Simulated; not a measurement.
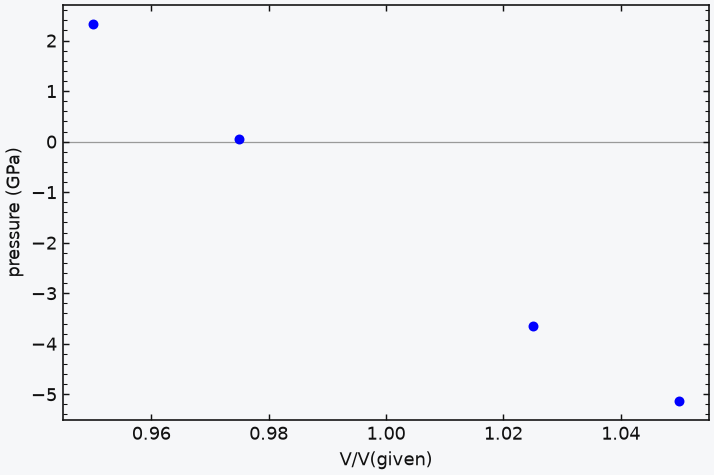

The figure shows the pressure against V/V(given) for Se, space group Pm-3m (No. 221).

Cell as given: a = 2.811 Å, b = 2.811 Å, c = 2.811 Å, α = 90.00°, β = 90.00°, γ = 90.00°; 1 atom.

Computed with an electronic-structure code: periodic Kohn-Sham DFT of a crystal at fixed atoms, scaled to the stated factor times the given cell; pressure positive in compression. Level: PBEsol.

- method: frozen-core PAW
- relativity: scalar
- k mesh: 12×12×12
- occupations: Fermi–Dirac
- smearing width: 0.03 eV
- wave cutoff: 420 eV
- PAW set: soft_2

V(given) is 22.20 Å³/atom.

The point at V/V(given) 1.000 is left out of the plot. What does the calculation give there?

```json
{"V/V(given)": "1.000", "pressure (GPa)": "-1.927"}
```

Caveats: PAW files made with PBE.

Time and hardware: 5 timed runs behind this needed 2.3 to 5.8 s of wall time each (median 2.3 s), on one thread (processor not recorded). The program was a development build.
